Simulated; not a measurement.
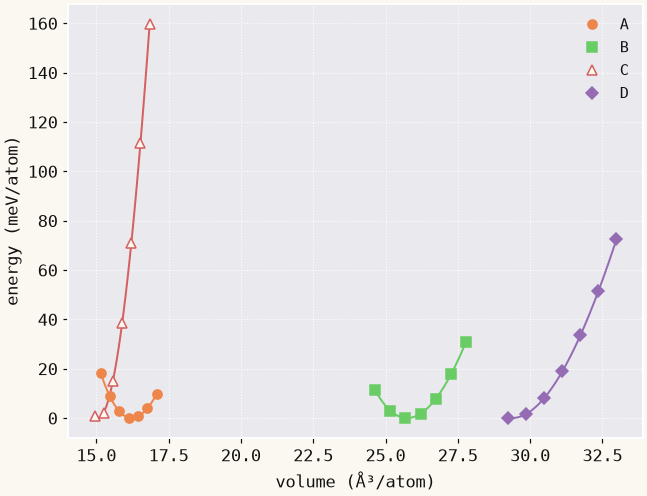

The picture above shows the energy against volume, with one curve for each element, for Al, Bi, Mo and Sb (all in space group Im-3m (No. 229)). The labels are replaced by letters.

Calculation: all-electron LAPW DFT, no spin polarisation; energies at scaled volumes of the given cell, shape and fractions fixed, counted from the fit's minimum, third-order Birch-Murnaghan fit. Level: LDA.

- occupations: Fermi–Dirac
- smearing width: 0.05 eV
- potentials: all electron LAPW, scalar relativistic

Which letter stands for which compound?

A: Al; B: Sb; C: Mo; D: Bi.

Limits of the calculation: the fit and the printed pressures may not fully agree, or the minimum may lie near the end of the range (Bi); spin-orbit coupling left out, heavy elements (Bi).

Time and hardware: 4 timed runs behind this (LDA equation of state) took 8.5 to 34 s of wall time each, on one thread of various AMD EPYC and Arm Neoverse processors. The hosts were shared, and the program was a development build.
